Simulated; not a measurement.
## What a change does: single-point calculation on ScIr₂

System: ScIr₂ (6 atoms in the cell).
Method of run A: DFT r2SCAN, scalar-relativistic, plane waves, PAW, no spin polarisation.

The structure derives from an entry of the Crystallography Open Database. Text and figures count atoms from 1; the logs count them from 0 in places.

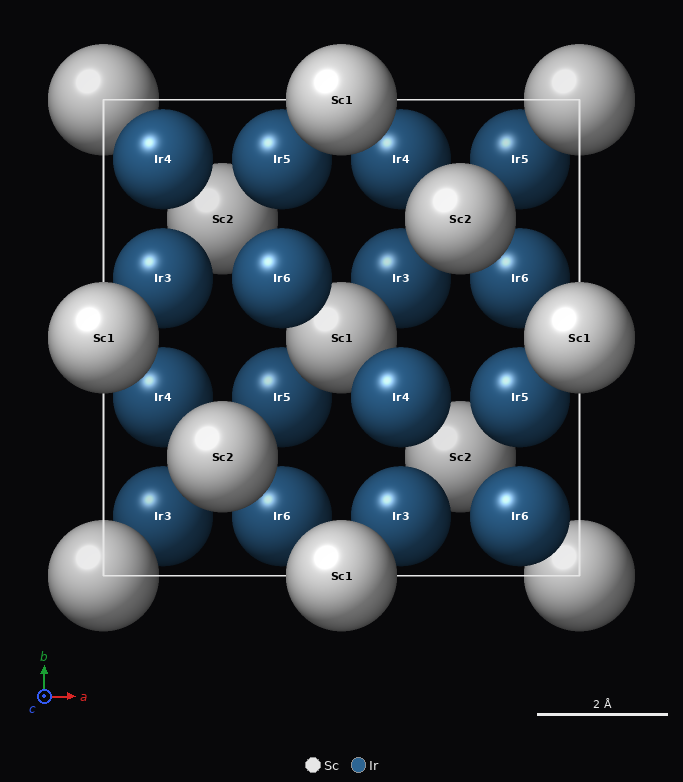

Fig. 1: The structure (spheres-only view of the cell 4 times as large as that of the calculation, set on its symmetry axes, along the c axis; atoms are numbered from 1 in the order of the input).

**Input file, run A**
```yaml
crystal:
  lattice:
    - [0.0, 3.674, 3.674]
    - [3.674, 0.0, 3.674]
    - [3.674, 3.674, 0.0]
  atoms:
    - { symbol: Sc, position: [0.5, 0.5, 0.5] }
    - { symbol: Sc, position: [0.75, 0.75, 0.75] }
    - { symbol: Ir, position: [0.125, 0.125, 0.125] }
    - { symbol: Ir, position: [0.625, 0.125, 0.125] }
    - { symbol: Ir, position: [0.125, 0.125, 0.625] }
    - { symbol: Ir, position: [0.125, 0.625, 0.125] }
basis:
  ecutwfc: 500
kpoints:
  mp_grid: { grid: [4, 4, 4] }
hamiltonian:
  xc: r2scan
scf:
  occupations: { method: gaussian, width: 0.1 }
output:
  forces: true
  stress: true
  eigenvalues: true
```

Launched with:
```bash
dft run input.yaml --threads 1 --pin off --max-ram 2560MiB --backend cpu --events-out ev --progress --plain --runs-dir out
```

Hardware: 1 thread of Arm Neoverse V2, 24 GiB of memory available, shared host.

**Output, shortened to warnings, some set-up lines, iterations and results (run A)**
```
Basis set: ecut = 500 eV, 2565 PW (Γ), exchange–correlation on 160×160×160 points (64 copies of the dense FFT grid, shifted against one another)
Symmetry: 48 space group operations
k-points: 8 of 64
Initial density: superposition of atomic densities (neutral atoms: chi_scale 0, normalization atom), corrected by the library's trained network
[...]
SCF iter   1: F=—  HF=-52080.986813 eV  |F-HF|=—  |Δ(HF+E_count)|=         —  Δρ=2.35e-2  dr2=1.18e0  dr2_τ=2.51e-1  ethr=1.77e-3  ⟨swp⟩=4.4  Hψ=1337  notcnv=0
SCF iter   2: F=—  HF=-52080.934278 eV  |F-HF|=—  |Δ(HF+E_count)|=   5.25e-2  Δρ=5.04e-3  dr2=3.04e-2  dr2_τ=3.52e-2  ethr=1.31e-3  ⟨swp⟩=2.0  Hψ=551  notcnv=0  defer=24
SCF iter   3: F=—  HF=-52080.947376 eV  |F-HF|=—  |Δ(HF+E_count)|=   1.31e-2  Δρ=2.85e-3  dr2=7.75e-3  dr2_τ=4.47e-4  ethr=3.38e-5  ⟨swp⟩=1.9  Hψ=470  notcnv=0  defer=16
SCF iter   4: F=—  HF=-52080.949981 eV  |F-HF|=—  |Δ(HF+E_count)|=   2.60e-3  Δρ=5.64e-4  dr2=2.85e-4  dr2_τ=3.13e-5  ethr=8.61e-6  ⟨swp⟩=2.1  Hψ=635  notcnv=0  defer=8
SCF iter   5: F=—  HF=-52080.950350 eV  |F-HF|=—  |Δ(HF+E_count)|=   3.69e-4  Δρ=2.98e-4  dr2=2.05e-4  dr2_τ=1.49e-5  ethr=3.16e-7  ⟨swp⟩=2.0  Hψ=615  notcnv=0  defer=8
SCF iter   6: F=—  HF=-52080.950404 eV  |F-HF|=—  |Δ(HF+E_count)|=   5.40e-5  Δρ=6.62e-5  dr2=5.11e-6  dr2_τ=1.42e-7  ethr=2.28e-7  ⟨swp⟩=2.0  Hψ=569  notcnv=0  defer=8
SCF iter   7: F=—  HF=-52080.950389 eV  |F-HF|=—  |Δ(HF+E_count)|=   1.55e-5  Δρ=1.92e-5  dr2=3.83e-7  dr2_τ=2.39e-8  ethr=5.68e-9  ⟨swp⟩=2.0  Hψ=623  notcnv=0  defer=6
SCF iter   8: F=-52080.950389 eV  HF=-52080.950389 eV  |F-HF|=1.24e-8  |Δ(HF+E_count)|=   5.17e-7  Δρ=3.62e-6  dr2=9.72e-9  dr2_τ=1.27e-9  ethr=1.11e-10  ⟨swp⟩=7.5  Hψ=1553  …
SCF 1 converged in 8 iterations: F = -52080.950389 eV  dr2 = 9.72e-9
SCF converged after 8 iterations
Free energy (F): -52080.950389 eV
Harris-Foulkes:  -52080.950389 eV  (|F-HF|=1.24e-8)
Internal energy: -52080.925093 eV  (E = F + TS)
E sigma→0 (E₀):  -52080.937741 eV
Entropy (-TS):   -0.025296 eV (-4.216 meV/atom)
Fermi energy:    19.214235 eV
--- Per-component energies (eV) ---
  E_band       = -953.071520
  E_kinetic    = 3018.265733
  E_local      = -7310.119722  (includes V_loc(G=0)·N_el)
  E_nonlocal   = 457.841990
  E_hartree    = 2801.604282
  E_xc         = -1225.601865
  E_vxc        = -1623.664320  (∫ρ·V_xc dr)
  E_paw        = -38926.550219  (= ΣΔE_a)
  E_vpaw       = -1201.443512  (= ΣTr[D̂ρ^β])
  E_aug_tail   = -0.000056  (compensation charges beyond the density's cutoff)
  E_vtau       = 102.841474  (kinetic-family band-sum trace: ∫τ·v_τ [+ j·A + Jᵃ·Aᵃ] dr)
  E_ewald      = -10894.620678
  E_core_change = -1.744558  (= ΣΔE_core)
  E_smearing   = -0.025296  (= −TS)
  E_closure    = -0.000000  (closes the sum)
  Σ components = -52080.950389   (vs F -52080.950389, Δ=0.00e0)
--- Forces (eV/Å), atoms counted from 1 ---
  atom   1  Sc     0.00000000     0.00000000    -0.00000000
  atom   2  Sc     0.00000000     0.00000000    -0.00000000
  atom   3  Ir     0.00000000    -0.00000000     0.00000000
  atom   4  Ir     0.00000000    -0.00000000    -0.00000000
  atom   5  Ir     0.00000000    -0.00000000    -0.00000000
  atom   6  Ir     0.00000000    -0.00000000     0.00000000
  max |Σ_I F_I| component: 6.94e-18 eV/Å
--- Stress (GPa, compression-positive) ---
        1.209015       0.000000       0.000000
        0.000000       1.209015      -0.000000
        0.000000      -0.000000       1.209015
  P = ⅓ Tr σ = 1.2090 GPa (12.090 kbar)
```

Run B used a changed input.

**The two runs side by side**

| quantity | run A | run B |
| --- | --- | --- |
| outcome | converged | converged |
| free energy per atom (eV) | −8680.1584 | −8680.1644 |
| energy per atom, smearing taken to zero (eV) | −8680.1563 | −8680.1630 |
| gap on the mesh (eV) | 0.00 | 0.00 |
| pressure (GPa) | 1.21 | 1.05 |
| largest force (eV/Å) | 0.000 | 0.000 |
| SCF iterations | 8 | 9 |
| irreducible k-points | 8 | 29 |
| plane waves at Γ | 2565 | 2565 |
| wall time (shared host) | 6.7 s | 21 s |

Which change of the input explains these differences?

The change (lines with − go, lines with + come):
```diff
-  mp_grid: { grid: [4, 4, 4] }
+  mp_grid: { grid: [8, 8, 8] }
+  populations: true
```

The free energy of run B is 6.0 meV per atom lower, which measures how much it depends on this numerical setting. The pressure goes from 1.21 to 1.05 GPa. The SCF takes 9 iterations against 8. The irreducible k-points go from 8 to 29. On the same kind of shared host run B took about 3.1 times as long.

**Output, shortened to warnings, some set-up lines, iterations and results (run B)**
```
Basis set: ecut = 500 eV, 2565 PW (Γ), exchange–correlation on 160×160×160 points (64 copies of the dense FFT grid, shifted against one another)
Symmetry: 48 space group operations
k-points: 29 of 512
Initial density: superposition of atomic densities (neutral atoms: chi_scale 0, normalization atom), corrected by the library's trained network
[...]
SCF iter   1: F=—  HF=-52081.052759 eV  |F-HF|=—  |Δ(HF+E_count)|=         —  Δρ=2.59e-2  dr2=1.47e0  dr2_τ=2.73e-1  ethr=1.77e-3  ⟨swp⟩=4.2  Hψ=4881  notcnv=0
SCF iter   2: F=—  HF=-52080.966355 eV  |F-HF|=—  |Δ(HF+E_count)|=   8.64e-2  Δρ=5.32e-3  dr2=2.26e-2  dr2_τ=4.97e-2  ethr=1.63e-3  ⟨swp⟩=2.0  Hψ=1994  notcnv=0  defer=83
SCF iter   3: F=—  HF=-52080.983821 eV  |F-HF|=—  |Δ(HF+E_count)|=   1.75e-2  Δρ=3.14e-3  dr2=1.06e-2  dr2_τ=4.38e-4  ethr=2.52e-5  ⟨swp⟩=2.3  Hψ=1871  notcnv=0  defer=83
SCF iter   4: F=—  HF=-52080.986132 eV  |F-HF|=—  |Δ(HF+E_count)|=   2.31e-3  Δρ=7.95e-4  dr2=5.64e-4  dr2_τ=7.07e-5  ethr=1.18e-5  ⟨swp⟩=2.0  Hψ=2237  notcnv=0  defer=83
SCF iter   5: F=—  HF=-52080.986491 eV  |F-HF|=—  |Δ(HF+E_count)|=   3.59e-4  Δρ=4.58e-4  dr2=5.73e-4  dr2_τ=3.31e-5  ethr=6.27e-7  ⟨swp⟩=2.0  Hψ=2093  notcnv=0  defer=83
SCF iter   6: F=—  HF=-52080.986508 eV  |F-HF|=—  |Δ(HF+E_count)|=   1.70e-5  Δρ=7.72e-5  dr2=4.33e-6  dr2_τ=1.14e-7  ethr=6.27e-7  ⟨swp⟩=2.0  Hψ=2037  notcnv=0  defer=83
SCF iter   7: F=—  HF=-52080.986532 eV  |F-HF|=—  |Δ(HF+E_count)|=   2.34e-5  Δρ=2.53e-5  dr2=6.94e-7  dr2_τ=3.16e-8  ethr=4.82e-9  ⟨swp⟩=2.0  Hψ=2548  notcnv=0  defer=76
SCF iter   8: F=—  HF=-52080.986532 eV  |F-HF|=—  |Δ(HF+E_count)|=   7.72e-7  Δρ=8.23e-6  dr2=1.82e-7  dr2_τ=5.23e-9  ethr=7.71e-10  ⟨swp⟩=2.0  Hψ=2278  notcnv=0  defer=76
SCF iter   9: F=-52080.986532 eV  HF=-52080.986532 eV  |F-HF|=1.60e-10  |Δ(HF+E_count)|=   9.61e-9  Δρ=1.02e-6  dr2=1.22e-9  dr2_τ=1.66e-10  ethr=1.11e-10  ⟨swp⟩=8.2  Hψ=4994 …
SCF 1 converged in 9 iterations: F = -52080.986532 eV  dr2 = 1.22e-9
SCF converged after 9 iterations
Free energy (F): -52080.986532 eV
Harris-Foulkes:  -52080.986532 eV  (|F-HF|=1.60e-10)
Internal energy: -52080.969082 eV  (E = F + TS)
E sigma→0 (E₀):  -52080.977807 eV
Entropy (-TS):   -0.017450 eV (-2.908 meV/atom)
Fermi energy:    19.157609 eV
--- Per-component energies (eV) ---
  E_band       = -951.863242
  E_kinetic    = 3018.717944
  E_local      = -7312.040716  (includes V_loc(G=0)·N_el)
  E_nonlocal   = 458.094528
  E_hartree    = 2802.926503
  E_xc         = -1225.642830
  E_vxc        = -1623.751943  (∫ρ·V_xc dr)
  E_paw        = -38926.659219  (= ΣΔE_a)
  E_vpaw       = -1201.603608  (= ΣTr[D̂ρ^β])
  E_aug_tail   = -0.000056  (compensation charges beyond the density's cutoff)
  E_vtau       = 102.867330  (kinetic-family band-sum trace: ∫τ·v_τ [+ j·A + Jᵃ·Aᵃ] dr)
  E_ewald      = -10894.620678
  E_core_change = -1.744558  (= ΣΔE_core)
  E_smearing   = -0.017450  (= −TS)
  E_closure    = 0.000000  (closes the sum)
  Σ components = -52080.986532   (vs F -52080.986532, Δ=0.00e0)
--- Forces (eV/Å), atoms counted from 1 ---
  atom   1  Sc     0.00000000    -0.00000000     0.00000000
  atom   2  Sc    -0.00000000     0.00000000    -0.00000000
  atom   3  Ir     0.00000000     0.00000000     0.00000000
  atom   4  Ir     0.00000000    -0.00000000    -0.00000000
  atom   5  Ir     0.00000000    -0.00000000    -0.00000000
  atom   6  Ir     0.00000000    -0.00000000    -0.00000000
  max |Σ_I F_I| component: 4.05e-18 eV/Å
--- Stress (GPa, compression-positive) ---
        1.048103       0.000000       0.000000
        0.000000       1.048103       0.000000
       -0.000000       0.000000       1.048103
  P = ⅓ Tr σ = 1.0481 GPa (10.481 kbar)
--- Löwdin populations: 6 sites ---
  site symbol       q [e]
     0     Sc     10.5399
     1     Sc     10.5399
     2     Ir     17.0014
     3     Ir     17.0014
     4     Ir     17.0014
     5     Ir     17.0014
  spilling = 0.010165 (of n_electrons = 90.000000)
```

For both runs: Spin–orbit coupling is left out, which matters for Ir.
